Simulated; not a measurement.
**Mending a single-point calculation on InSe**

System: InSe (C2/m, 8 atoms in the cell, total charge +10).
Method of run A: DFT, PBEsol, plane waves, PAW, no spin polarisation.

The structure derives from an entry of the Crystallography Open Database. Some settings of this run were made unusual or wrong on purpose. Text and figures count atoms from 1; the logs count them from 0 in places.

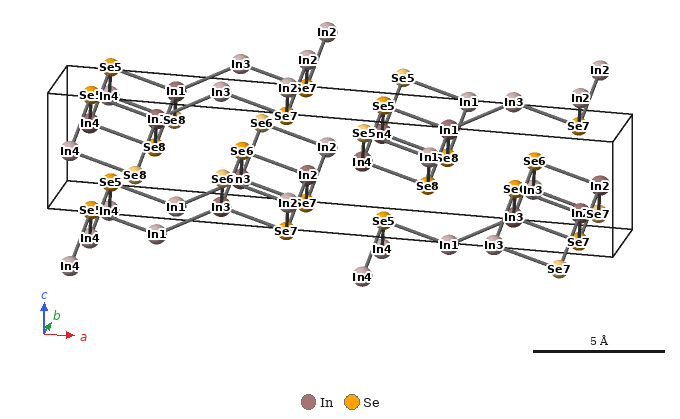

Fig. 1: The input geometry (ball-and-stick view of the cell 2 times as large as that of the calculation, set on its symmetry axes, seen slightly off an axis; neighbours outside the cell are drawn fainter; atoms are numbered from 1 in the order of the input). An atom can appear more than once, as a periodic image. Near neighbours in the periodic cell (some may lie outside the picture): In has 1 In at 2.79 Å and 3 Se at 2.67 to 2.70 Å; In has 3 Se at 2.67 to 2.70 Å; Se has 3 In at 2.67 to 2.70 Å.

### Input, run A
```yaml
crystal:
  lattice:
    - [1.6051187225, 0.0, -4.2720903381]
    - [0.0, 4.1105485099, 0.0]
    - [10.1447341905, 2.055274255, 4.2615005583]
  atoms:
    - { symbol: In, position: [0.856748731, -0.1929013292, 0.3858026583] }
    - { symbol: In, position: [0.356748731, 0.0570986708, 0.8858026583] }
    - { symbol: In, position: [0.143251269, -0.3070986708, 0.6141973417] }
    - { symbol: In, position: [0.643251269, 0.4429013292, 0.1141973417] }
    - { symbol: Se, position: [0.0172344494, -0.0773606098, 0.1547212196] }
    - { symbol: Se, position: [0.5172344494, 0.1726393902, 0.6547212196] }
    - { symbol: Se, position: [0.9827655506, -0.4226393902, 0.8452787804] }
    - { symbol: Se, position: [0.4827655506, 0.3273606098, 0.3452787804] }
basis:
  ecutwfc: 420
kpoints:
  mp_grid: { grid: [6, 7, 3] }
hamiltonian:
  xc: pbesol
scf:
  occupations: { method: gaussian, width: 0.05 }
  max_iter: 60
output:
  forces: true
  eigenvalues: true
  stress: true
total_charge: 10
```

Command:
```bash
dft run input.yaml --threads 2 --pin off --max-ram 5120MiB --backend cpu --events-out ev --progress --plain --runs-dir out
```

Hardware: 2 threads of Arm Neoverse V1, 24 GiB of memory available, shared host.

### Output, shortened to warnings, some set-up lines, iterations and results (run A)
```
Warning: crystal.symmetry: narrowed to the stabiliser of the k-point mesh — unitary ops 4 → 2; excluded 2 operations that carry a point of the 6×7×3 mesh (shift [0, 0, 0]) off the mesh (the run samples exactly the mesh kpoints.mp_grid names, as under crystal.symmetry.detect: false, and its converged state has the mesh's symmetry, not the crystal's; ε∞, the Born charges and the force constants of …
Basis set: ecut = 420 eV, 4031 PW (Γ), exchange–correlation on 64×60×150 points (8 copies of the dense FFT grid, shifted against one another)
Symmetry: 2 space group operations
k-points: 64 of 126
Initial density: superposition of atomic densities (neutral atoms scaled as one to the charged cell's electrons: chi_scale 0, normalization atom), corrected by the library's trained network
[...]
SCF iter   1: F=—  HF=-43925.191073 eV  |F-HF|=—  |Δ(HF+E_count)|=         —  Δρ=2.23e-1  dr2=9.38e1  ethr=1.77e-3  ⟨swp⟩=6.0  Hψ=15941  notcnv=0  defer=3
SCF iter   2: F=—  HF=-43892.412482 eV  |F-HF|=—  |Δ(HF+E_count)|=    3.28e1  Δρ=1.23e-1  dr2=3.34e1  ethr=1.77e-3  ⟨swp⟩=3.7  Hψ=9016  notcnv=0  defer=263
SCF iter   3: F=—  HF=-43875.048790 eV  |F-HF|=—  |Δ(HF+E_count)|=    1.74e1  Δρ=2.44e-2  dr2=2.11e0  ethr=1.77e-3  ⟨swp⟩=4.6  Hψ=8262  notcnv=0  defer=263
SCF iter   4: F=—  HF=-43874.430737 eV  |F-HF|=—  |Δ(HF+E_count)|=   6.18e-1  Δρ=8.36e-3  dr2=3.31e-1  ethr=1.77e-3  ⟨swp⟩=3.0  Hψ=8659  notcnv=0  defer=280
SCF iter   5: F=—  HF=-43874.377696 eV  |F-HF|=—  |Δ(HF+E_count)|=   5.30e-2  Δρ=4.39e-3  dr2=1.06e-1  ethr=3.13e-4  ⟨swp⟩=2.7  Hψ=7698  notcnv=0  defer=280
SCF iter   6: F=—  HF=-43874.390939 eV  |F-HF|=—  |Δ(HF+E_count)|=   1.32e-2  Δρ=1.15e-3  dr2=7.03e-3  ethr=9.97e-5  ⟨swp⟩=4.0  Hψ=7751  notcnv=0  defer=280
SCF iter   7: F=—  HF=-43874.392768 eV  |F-HF|=—  |Δ(HF+E_count)|=   1.83e-3  Δρ=3.72e-4  dr2=7.48e-4  ethr=6.63e-6  ⟨swp⟩=3.0  Hψ=7647  notcnv=0  defer=280
SCF iter   8: F=—  HF=-43874.393093 eV  |F-HF|=—  |Δ(HF+E_count)|=   3.25e-4  Δρ=1.55e-4  dr2=1.47e-4  ethr=7.06e-7  ⟨swp⟩=2.0  Hψ=4401  notcnv=0  defer=280
SCF iter   9: F=—  HF=-43874.393164 eV  |F-HF|=—  |Δ(HF+E_count)|=   7.09e-5  Δρ=4.79e-5  dr2=9.12e-6  ethr=1.38e-7  ⟨swp⟩=2.9  Hψ=7147  notcnv=0  defer=280
SCF iter  10: F=—  HF=-43874.393175 eV  |F-HF|=—  |Δ(HF+E_count)|=   1.08e-5  Δρ=2.19e-5  dr2=2.13e-6  ethr=8.61e-9  ⟨swp⟩=2.0  Hψ=7496  notcnv=0  defer=280
SCF iter  11: F=—  HF=-43874.393175 eV  |F-HF|=—  |Δ(HF+E_count)|=   3.49e-7  Δρ=9.04e-6  dr2=5.66e-7  ethr=2.01e-9  ⟨swp⟩=2.0  Hψ=7218  notcnv=0  defer=280
SCF iter  12: F=-43874.393175 eV  HF=-43874.393175 eV  |F-HF|=1.19e-8  |Δ(HF+E_count)|=   1.16e-8  Δρ=3.58e-6  dr2=7.42e-8  ethr=9.43e-11  ⟨swp⟩=11.2  Hψ=21176  notcnv=0
SCF 1 converged in 12 iterations: F = -43874.393175 eV  dr2 = 7.42e-8
SCF converged after 12 iterations
Free energy (F): -43874.393175 eV
Harris-Foulkes:  -43874.393175 eV  (|F-HF|=1.19e-8)
Internal energy: -43874.380030 eV  (E = F + TS)
E sigma→0 (E₀):  -43874.386602 eV
Entropy (-TS):   -0.013145 eV (-1.643 meV/atom)
Fermi energy:    6.352951 eV
--- Per-component energies (eV) ---
  E_band       = -1816.406661
  E_kinetic    = 1311.276777
  E_local      = -14392.709147  (includes V_loc(G=0)·N_el)
  E_nonlocal   = -889.118659
  E_hartree    = 6594.435754
  E_xc         = -1156.296482
  E_vxc        = -648.681229  (∫ρ·V_xc dr)
  E_paw        = -23829.770470  (= ΣΔE_a)
  E_vpaw       = -386.041129  (= ΣTr[D̂ρ^β])
  E_aug_tail   = -0.002324  (compensation charges beyond the density's cutoff)
  E_ewald      = -11517.172891
  E_core_change = 4.977412  (= ΣΔE_core)
  E_smearing   = -0.013145  (= −TS)
  E_closure    = -0.000000  (closes the sum)
  E_deformation_potential = 144.659269  (in the stress; not in F)
  Σ components = -43874.393175   (vs F -43874.393175, Δ=0.00e0)
--- Forces (eV/Å), atoms counted from 1 ---
  atom   1  In    -0.87698027    -0.00341712     0.10228966
  atom   2  In     0.34207526    -0.00556796     0.01540402
  atom   3  In     0.87698027     0.00341712    -0.10228966
  atom   4  In    -0.34207526     0.00556796    -0.01540402
  atom   5  Se    -0.00431446    -0.01104548    -1.17500686
  atom   6  Se    -0.25401451    -0.01272074    -1.25264144
  atom   7  Se     0.00431446     0.01104548     1.17500686
  atom   8  Se     0.25401451     0.01272074     1.25264144
  max |Σ_I F_I| component: 2.22e-16 eV/Å
--- Stress (GPa, compression-positive) ---
        9.161324      -0.042921       1.083041
       -0.042921       7.374140      -0.006494
        1.083039      -0.006494       4.654695
  P = ⅓ Tr σ = 7.0634 GPa (70.634 kbar)
```

Diagnose this run and give a change of the input that cures it.

Answer. A setting was made wrong on purpose: a charge that the system can't hold (`total_charge`). So large a charge makes the cell unphysical, and its energy depends on the uniform background. The run converged all the same; its numbers are those of the faulty input and shouldn't be used. Warnings of the run: the k-point mesh lowers the symmetry that the run can use. The cell is charged and computed with a neutralising background, so its energy and pressure depend on the cell and aren't those of a real crystal.

A run of the same system that converges differs from this input as follows (lines with − go, lines with + come):
```diff
-  max_iter: 60
-total_charge: 10
```

### Output, shortened to warnings, some set-up lines, iterations and results (run B)
```
Warning: crystal.symmetry: narrowed to the stabiliser of the k-point mesh — unitary ops 4 → 2; excluded 2 operations that carry a point of the 6×7×3 mesh (shift [0, 0, 0]) off the mesh (the run samples exactly the mesh kpoints.mp_grid names, as under crystal.symmetry.detect: false, and its converged state has the mesh's symmetry, not the crystal's; ε∞, the Born charges and the force constants of …
Basis set: ecut = 420 eV, 4031 PW (Γ), exchange–correlation on 64×60×150 points (8 copies of the dense FFT grid, shifted against one another)
Symmetry: 2 space group operations
k-points: 64 of 126
Initial density: superposition of atomic densities (neutral atoms: chi_scale 0, normalization atom), corrected by the library's trained network
[...]
SCF iter   1: F=—  HF=-43801.332382 eV  |F-HF|=—  |Δ(HF+E_count)|=         —  Δρ=4.39e-3  dr2=8.65e-2  ethr=1.77e-3  ⟨swp⟩=6.0  Hψ=17215  notcnv=0  defer=40
SCF iter   2: F=—  HF=-43801.314475 eV  |F-HF|=—  |Δ(HF+E_count)|=   1.79e-2  Δρ=2.38e-3  dr2=3.81e-2  ethr=7.45e-5  ⟨swp⟩=1.6  Hψ=5278  notcnv=0  defer=214
SCF iter   3: F=—  HF=-43801.307894 eV  |F-HF|=—  |Δ(HF+E_count)|=   6.58e-3  Δρ=7.26e-4  dr2=1.02e-2  ethr=3.29e-5  ⟨swp⟩=2.2  Hψ=5007  notcnv=0  defer=214
SCF iter   4: F=—  HF=-43801.306857 eV  |F-HF|=—  |Δ(HF+E_count)|=   1.04e-3  Δρ=4.02e-4  dr2=3.64e-3  ethr=8.77e-6  ⟨swp⟩=2.0  Hψ=4445  notcnv=0  defer=214
SCF iter   5: F=—  HF=-43801.306431 eV  |F-HF|=—  |Δ(HF+E_count)|=   4.26e-4  Δρ=1.82e-4  dr2=5.15e-4  ethr=3.14e-6  ⟨swp⟩=2.0  Hψ=4718  notcnv=0  defer=214
SCF iter   6: F=—  HF=-43801.306379 eV  |F-HF|=—  |Δ(HF+E_count)|=   5.13e-5  Δρ=9.45e-5  dr2=5.45e-5  ethr=4.44e-7  ⟨swp⟩=2.0  Hψ=7850  notcnv=0  defer=214
SCF iter   7: F=—  HF=-43801.306360 eV  |F-HF|=—  |Δ(HF+E_count)|=   1.91e-5  Δρ=4.25e-5  dr2=1.00e-5  ethr=4.70e-8  ⟨swp⟩=2.0  Hψ=7414  notcnv=0  defer=297
SCF iter   8: F=—  HF=-43801.306360 eV  |F-HF|=—  |Δ(HF+E_count)|=   6.59e-7  Δρ=1.66e-5  dr2=9.65e-7  ethr=8.63e-9  ⟨swp⟩=2.0  Hψ=7872  notcnv=0  defer=302
SCF iter   9: F=—  HF=-43801.306359 eV  |F-HF|=—  |Δ(HF+E_count)|=   3.71e-7  Δρ=8.51e-6  dr2=3.17e-7  ethr=8.32e-10  ⟨swp⟩=2.0  Hψ=7864  notcnv=0  defer=302
SCF iter  10: F=-43801.306359 eV  HF=-43801.306359 eV  |F-HF|=5.03e-9  |Δ(HF+E_count)|=   2.69e-8  Δρ=2.82e-6  dr2=3.04e-8  ethr=8.62e-11  ⟨swp⟩=7.6  Hψ=21562  notcnv=0
SCF 1 converged in 10 iterations: F = -43801.306359 eV  dr2 = 3.04e-8
SCF converged after 10 iterations
Free energy (F): -43801.306359 eV
Harris-Foulkes:  -43801.306359 eV  (|F-HF|=5.03e-9)
Internal energy: -43801.303095 eV  (E = F + TS)
E sigma→0 (E₀):  -43801.304727 eV
Entropy (-TS):   -0.003265 eV (-0.408 meV/atom)
Fermi energy:    8.690823 eV
--- Per-component energies (eV) ---
  E_band       = -1654.990340
  E_kinetic    = 1445.192038
  E_local      = -14454.696334  (includes V_loc(G=0)·N_el)
  E_nonlocal   = -896.401293
  E_hartree    = 6689.934456
  E_xc         = -1266.937253
  E_vxc        = -791.318879  (∫ρ·V_xc dr)
  E_paw        = -23806.196917  (= ΣΔE_a)
  E_vpaw       = -337.633079  (= ΣTr[D̂ρ^β])
  E_aug_tail   = -0.002313  (compensation charges beyond the density's cutoff)
  E_ewald      = -11517.172891
  E_core_change = 4.977412  (= ΣΔE_core)
  E_smearing   = -0.003265  (= −TS)
  E_closure    = 0.000000  (closes the sum)
  Σ components = -43801.306359   (vs F -43801.306359, Δ=0.00e0)
--- Forces (eV/Å), atoms counted from 1 ---
  atom   1  In     0.00394058     0.00008400     0.01709543
  atom   2  In     0.69253646     0.00791296    -0.00074510
  atom   3  In    -0.00394058    -0.00008400    -0.01709543
  atom   4  In    -0.69253646    -0.00791296     0.00074510
  atom   5  Se     0.20558431    -0.00522535    -0.24367849
  atom   6  Se    -0.22967047     0.00404453    -0.20019677
  atom   7  Se    -0.20558431     0.00522535     0.24367849
  atom   8  Se     0.22967047    -0.00404453     0.20019677
  max |Σ_I F_I| component: 2.78e-17 eV/Å
--- Stress (GPa, compression-positive) ---
        0.188189      -0.059625      -0.170889
       -0.059625      -0.735745      -0.001881
       -0.170889      -0.001881       1.192115
  P = ⅓ Tr σ = 0.2149 GPa (2.149 kbar)
```

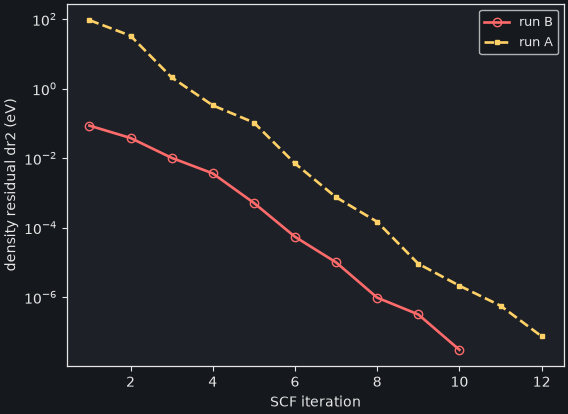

Fig. 2: Convergence of the two runs: density residual dr2 against the SCF iteration. Run B takes 10 iterations in all, and run A takes 12.

### The two runs side by side

```csv
quantity,run A,run B
outcome,converged,converged
free energy per atom (eV),−5484.2991,−5475.1633
"energy per atom, smearing taken to zero (eV)",−5484.2983,−5475.1631
gap on the mesh (eV),0.00,0.00
pressure (GPa),7.06,0.21
largest force (eV/Å),1.278,0.693
SCF iterations,12,10
irreducible k-points,64,64
plane waves at Γ,4031,4031
wall time (shared host),45 s,36 s
```

The total energies belong to different systems, so their difference says nothing on which is more stable or more accurate. The pressure goes from 7.06 to 0.21 GPa. The largest force goes from 1.278 to 0.693 eV/Å. A charged cell is computed with a uniform neutralising background, so its energy and pressure depend on the cell and aren't those of a real crystal. The SCF takes 10 iterations against 12.

Notes on run B: The program warns: the k-point mesh lowers the symmetry that the run can use.
